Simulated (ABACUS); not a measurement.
Geometry relaxation, with input and output: GaN (part 1 of 4)

GaN (P6₃mc, 4 atoms in the cell), computed with Kohn-Sham DFT of a periodic cell, PBEsol, PseudoDojo NC SR 0.4.1 PBE standard, no spin polarisation (ABACUS 3.10.1).

The structure derives from an entry of the Crystallography Open Database.

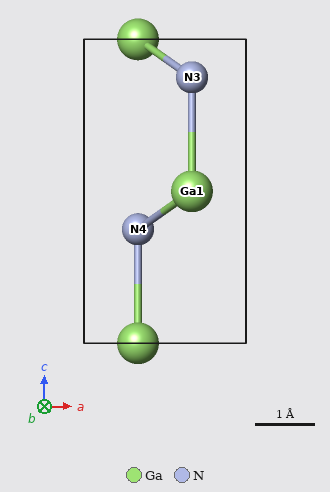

*The input geometry (ball-and-stick view of the cell of the calculation, along the b axis; atoms are numbered from 1 in the order of the input).*

Near neighbours in the crystal (not all of them lie inside the picture): Ga has 4 N at 1.94 to 1.95 Å; N has 4 Ga at 1.94 to 1.95 Å.

**Input file**
```
INPUT_PARAMETERS
suffix              GaN
calculation         cell-relax
basis_type          pw
pseudo_dir          ./
latname             hexagonal
symmetry            1
dft_functional      pbesol
ecutwfc             84
pseudo_rcut         10
nspin               1
nbands              22
ks_solver           dav
smearing_method     fd
smearing_sigma      0.00367493
scf_thr             1e-08
scf_nmax            100
mixing_type         broyden
mixing_beta         0.7
cal_force           1
cal_stress          1
relax_nmax          60
force_thr_ev        0.02
relax_method        cg
out_stru            1
stress_thr          0.5
kpar                4
```

**File STRU**
```
ATOMIC_SPECIES
Ga 69.7230 Ga.upf
N 14.0070 N.upf

LATTICE_CONSTANT
6.0093290763

LATTICE_PARAMETERS
1.6245283019

ATOMIC_POSITIONS
Direct

Ga
0.0
2
0.6666666667 0.3333333333 0.5000000000 1 1 1
0.3333333333 0.6666666667 0.0000000000 1 1 1

N
0.0
2
0.6666666667 0.3333333333 0.8750000000 1 1 1
0.3333333333 0.6666666667 0.3750000000 1 1 1
```

**File KPT**
```
K_POINTS
0
Gamma
8 8 4 0 0 0
```

Machine: 4 threads of Intel Xeon @ 2.90GHz (Ice Lake), 16 GiB of memory available, shared host.

Command:
```bash
OMP_NUM_THREADS=1 mpirun -np 4 abacus > log
```

**Log**
```
ABACUS v3.10.1

               Atomic-orbital Based Ab-initio Computation at UStc

 ------------------------------------------------------------------------------------

 READING GENERAL INFORMATION
                           global_out_dir = OUT.GaN/
                           global_in_card = INPUT
                               pseudo_dir = ./
                              orbital_dir =
                                    DSIZE = 4
                                    GSIZE = 1

 READING UNITCELL INFORMATION
                                    ntype = 2
                  lattice constant (Bohr) = 6.00933
              lattice constant (Angstrom) = 3.18

 READING ATOM TYPE 1
                               atom label = Ga
                      L=0, number of zeta = 1
                      L=1, number of zeta = 1
                      L=2, number of zeta = 1
             number of atom for this type = 2

 READING ATOM TYPE 2
                               atom label = N
                      L=0, number of zeta = 1
                      L=1, number of zeta = 1
                      L=2, number of zeta = 1
             number of atom for this type = 2

                        TOTAL ATOM NUMBER = 4
DIRECT COORDINATES
    atom                   x                   y                   z     mag                  vx                  vy                  vz
taud_Ga1            0.6666666667        0.3333333333        0.5000000000  0.0000        0.0000000000        0.0000000000        0.0000000000
taud_Ga2            0.3333333333        0.6666666667        0.0000000000  0.0000        0.0000000000        0.0000000000        0.0000000000
taud_N1            0.6666666667        0.3333333333        0.8750000000  0.0000        0.0000000000        0.0000000000        0.0000000000
taud_N2            0.3333333333        0.6666666667        0.3750000000  0.0000        0.0000000000        0.0000000000        0.0000000000

                          Volume (Bohr^3) = 305.306
                             Volume (A^3) = 45.2417

 Lattice vectors: (Cartesian coordinate: in unit of a_0)
                   +1                  +0                  +0
                 -0.5           +0.866025                  +0
                   +0                  +0            +1.62453
 Reciprocal vectors: (Cartesian coordinate: in unit of 2 pi/a_0)
                   +1            +0.57735                  -0
                   -0             +1.1547                  -0
                   +0                  -0           +0.615563
 The esolver type has been set to : ksdft_pw

                PAO radial cut off (Bohr) = 10

 Read in pseudopotential file is Ga.upf
                     pseudopotential type = NC
          exchange-correlation functional = PBE
                 nonlocal core correction = 1
                        valence electrons = 13
                                     lmax = 2
                           number of zeta = 3
                     number of projectors = 6
                           L of projector = 0
                           L of projector = 0
                           L of projector = 1
                           L of projector = 1
                           L of projector = 2
                           L of projector = 2
 XC functional updated to : pbesol
          exchange-correlation functional = PBESOL
                PAO radial cut off (Bohr) = 10

 Read in pseudopotential file is N.upf
                     pseudopotential type = NC
          exchange-correlation functional = PBE
                 nonlocal core correction = 1
                        valence electrons = 5
                                     lmax = 1
                           number of zeta = 2
                     number of projectors = 4
                           L of projector = 0
                           L of projector = 0
                           L of projector = 1
                           L of projector = 1
 XC functional updated to : pbesol
          exchange-correlation functional = PBESOL
     initial pseudo atomic orbital number = 26

 SETUP THE ELECTRONS NUMBER
            electron number of element Ga = 13
      total electron number of element Ga = 26
             electron number of element N = 5
       total electron number of element N = 10
            AUTOSET number of electrons:  = 36
                           occupied bands = 18
                                   NBANDS = 22
                                   NLOCAL = 36

%%%%%%%%%%%%%%%%%%%%%%%%%%%%%%%%%%%%%%%%%%%%%%%%%%%%%%%%%%%%%%%%%%%%%%%%%%%%%%%%%%%%%%%%%%%%%%%%%%%%%%%%%%
 Warning: the number of valence electrons in pseudopotential > 3 for Ga: [Ar] 3d10 4s2 4p1
 Pseudopotentials with additional electrons can yield (more) accurate outcomes, but may be less efficient.
 If you're confident that your chosen pseudopotential is appropriate, you can safely ignore this warning.
%%%%%%%%%%%%%%%%%%%%%%%%%%%%%%%%%%%%%%%%%%%%%%%%%%%%%%%%%%%%%%%%%%%%%%%%%%%%%%%%%%%%%%%%%%%%%%%%%%%%%%%%%%

 SETUP THE PLANE WAVE BASIS
 energy cutoff for charge/potential (unit:Ry) = 336
            fft grid for charge/potential = [ 36, 36, 60 ]
                        fft grid division = [ 1, 1, 1 ]
        big fft grid for charge/potential = [ 36, 36, 60 ]
                                     nbxx = 77760
                                     nrxx = 77760

 SETUP PLANE WAVES FOR CHARGE/POTENTIAL
                    number of plane waves = 31863
                         number of sticks = 847

 PARALLEL PW FOR CHARGE/POTENTIAL
     PROC   COLUMNS(POT)             PW
        1            847          31863
 --------------- sum -------------------
        1            847          31863
                            number of |g| = 1529
                                  max |g| = 307.182
                                  min |g| = 0

----------- Double Check Mixing Parameters Begin ------------
mixing_type: broyden
mixing_beta: 0.7
mixing_gg0: 1
mixing_gg0_min: 0.1
mixing_ndim: 8
----------- Double Check Mixing Parameters End ------------

 LATTICE VECTORS: (CARTESIAN COORDINATE: IN UNIT OF A0)
                   +1                  +0                  +0
                 -0.5           +0.866025                  +0
                   +0                  +0            +1.62453
                       right hand lattice = 1
                                   NORM_A = 1
                                   NORM_B = 1
                                   NORM_C = 1.62453
                           ALPHA (DEGREE) = 90
                           BETA  (DEGREE) = 90
                           GAMMA (DEGREE) = 120

 The lattice vectors have been changed (STRU_SIMPLE.cif)

(for optimal symmetric configuration:)
                             BRAVAIS TYPE = 4
                     BRAVAIS LATTICE NAME = 04. Hexagonal cell
                                    ibrav = 4
                                    IBRAV = 4
                                  BRAVAIS = HEXAGONAL CELL
                       LATTICE CONSTANT A = 1
                                C/A RATIO = 1.62453
Original cell was already a primitive cell.
                        ROTATION MATRICES = 24
              PURE POINT GROUP OPERATIONS = 6
                   SPACE GROUP OPERATIONS = 12
                                       C2 = 0
                                       C3 = 2
                                       C4 = 0
                                       C6 = 0
                                       S1 = 3
                                       S3 = 0
                                       S4 = 0
                                       S6 = 0
                              POINT GROUP = C_3v
                                       C2 = 1
                                       C3 = 2
                                       C4 = 0
                                       C6 = 2
                                       S1 = 6
                                       S3 = 0
                                       S4 = 0
                                       S6 = 0
               POINT GROUP IN SPACE GROUP = C_6v

 SETUP K-POINTS
                                    nspin = 1
                   Input type of k points = Monkhorst-Pack(Gamma)
                                   nkstot = 256
                       right hand lattice = 1
(for reciprocal lattice: )
                             BRAVAIS TYPE = 4
                     BRAVAIS LATTICE NAME = 04. Hexagonal cell
                                    ibrav = 4
                       right hand lattice = 1
(for k-lattice: )
                             BRAVAIS TYPE = 4
                     BRAVAIS LATTICE NAME = 04. Hexagonal cell
                                    ibrav = 4
                       right hand lattice = 1
                        ROTATION MATRICES = 24
                               nkstot_ibz = 30
K-POINTS REDUCTION ACCORDING TO SYMMETRY
     IBZ    DIRECT_X    DIRECT_Y    DIRECT_Z  WEIGHT  ibz2bz
       1  0.00000000  0.00000000  0.00000000  0.0039       0
       2 -0.12500000  0.12500000  0.00000000  0.0234       1
       3 -0.25000000  0.25000000  0.00000000  0.0234       2
       4 -0.37500000  0.37500000  0.00000000  0.0234       3
       5  0.50000000  0.50000000  0.00000000  0.0117       4
       6 -0.12500000  0.25000000  0.00000000  0.0234       9
       7 -0.25000000  0.37500000  0.00000000  0.0469      10
       8  0.50000000  0.37500000  0.00000000  0.0469      11
       9  0.50000000  0.25000000  0.00000000  0.0234      18
      10  0.37500000  0.37500000  0.00000000  0.0234      19
      11  0.00000000  0.00000000  0.25000000  0.0078      64
      12 -0.12500000  0.12500000  0.25000000  0.0469      65
      13 -0.25000000  0.25000000  0.25000000  0.0469      66
      14 -0.37500000  0.37500000  0.25000000  0.0469      67
      15  0.50000000  0.50000000  0.25000000  0.0234      68
      16 -0.12500000  0.25000000  0.25000000  0.0469      73
      17 -0.25000000  0.37500000  0.25000000  0.0938      74
      18  0.50000000  0.37500000  0.25000000  0.0938      75
      19  0.50000000  0.25000000  0.25000000  0.0469      82
      20  0.37500000  0.37500000  0.25000000  0.0469      83
      21  0.00000000  0.00000000  0.50000000  0.0039     128
      22 -0.12500000  0.12500000  0.50000000  0.0234     129
      23 -0.25000000  0.25000000  0.50000000  0.0234     130
      24 -0.37500000  0.37500000  0.50000000  0.0234     131
      25  0.50000000  0.50000000  0.50000000  0.0117     132
      26 -0.12500000  0.25000000  0.50000000  0.0234     137
      27 -0.25000000  0.37500000  0.50000000  0.0469     138
      28  0.50000000  0.37500000  0.50000000  0.0469     139
      29  0.50000000  0.25000000  0.50000000  0.0234     146
      30  0.37500000  0.37500000  0.50000000  0.0234     147

                               nkstot now = 30
[... K-POINTS DIRECT COORDINATES: 30 rows ...]

           k-point number in this process = 8
       minimum distributed K point number = 7
[... stars of the k points ...]

[... K-POINTS CARTESIAN COORDINATES: 8 rows ...]

[... K-POINTS DIRECT COORDINATES: 8 rows ...]

 SETUP PLANE WAVES FOR WAVE FUNCTIONS
     energy cutoff for wavefunc (unit:Ry) = 84
              fft grid for wave functions = [ 36, 36, 60 ]
                    number of plane waves = 5503
                         number of sticks = 253

 PARALLEL PW FOR WAVE FUNCTIONS
     PROC   COLUMNS(POT)             PW
        1            253           5503
 --------------- sum -------------------
        1            253           5503

 SETUP NONLOCAL PSEUDOPOTENTIALS IN PLANE WAVE BASIS
 Ga non-local projectors:
 projector 1 L=0
 projector 2 L=0
 projector 3 L=1
 projector 4 L=1
 projector 5 L=2
 projector 6 L=2
 N non-local projectors:
 projector 1 L=0
 projector 2 L=0
 projector 3 L=1
 projector 4 L=1
      TOTAL NUMBER OF NONLOCAL PROJECTORS = 52

 Init Non-Local PseudoPotential table :
 Init Non-Local-Pseudopotential done.

                                     npwx = 3995

 Make real space PAO into reciprocal space.
       max mesh points in Pseudopotential = 1001
     dq(describe PAO in reciprocal space) = 0.01
                                    max q = 1841

 number of pseudo atomic orbitals for Ga is 3
WARNING: norm of atomic wavefunction # 2 of atomic type Ga is 0.999997, renormalized
WARNING: norm of atomic wavefunction # 3 of atomic type Ga is 0.998668, renormalized

 number of pseudo atomic orbitals for N is 2
WARNING: norm of atomic wavefunction # 2 of atomic type N is 0.999999, renormalized

 -------------------------------------------
 STEP OF RELAXATION : 1
 -------------------------------------------
                                 init_chg = atomic

 PW ALGORITHM --------------- ION=   1  ELEC=   1--------------------------------

 Density error is 0.915290702233
                          Error Threshold = 0.01
----------------------------------------------------------
     Energy           Rydberg                 eV
----------------------------------------------------------
 E_KohnSham     -346.1618361608      -4709.7734019289
 E_Harris       -346.6366086995      -4716.2330137092
 E_Fermi        0.7505483403         10.2117340525
----------------------------------------------------------

 PW ALGORITHM --------------- ION=   1  ELEC=   2--------------------------------

 Density error is 0.505736076117
                          Error Threshold = 0.00254247417287
----------------------------------------------------------
     Energy           Rydberg                 eV
----------------------------------------------------------
 E_KohnSham     -346.4317390176      -4713.4456186887
 E_Harris       -346.9189501279      -4720.0744659167
 E_Fermi        0.9443435160         12.8484526871
----------------------------------------------------------

 PW ALGORITHM --------------- ION=   1  ELEC=   3--------------------------------

 Density error is 0.00359001907352
                          Error Threshold = 0.00140482243366
----------------------------------------------------------
     Energy           Rydberg                 eV
----------------------------------------------------------
 E_KohnSham     -346.5276589645      -4714.7506765183
 E_Harris       -346.3683088019      -4712.5826063294
 E_Fermi        0.8530457728         11.6062831648
----------------------------------------------------------

 PW ALGORITHM --------------- ION=   1  ELEC=   4--------------------------------

 Density error is 0.000200303701882
                          Error Threshold = 9.97227520423e-06
----------------------------------------------------------
     Energy           Rydberg                 eV
----------------------------------------------------------
 E_KohnSham     -346.5285050529      -4714.7621881419
 E_Harris       -346.5657683541      -4715.2691813643
 E_Fermi        0.8567656101         11.6568941478
----------------------------------------------------------

 PW ALGORITHM --------------- ION=   1  ELEC=   5--------------------------------

 Density error is 1.37685186889e-05
                          Error Threshold = 5.56399171895e-07
----------------------------------------------------------
     Energy           Rydberg                 eV
----------------------------------------------------------
 E_KohnSham     -346.5285186431      -4714.7623730453
 E_Harris       -346.5305014093      -4714.7893499641
 E_Fermi        0.8566486099         11.6553022783
----------------------------------------------------------
```
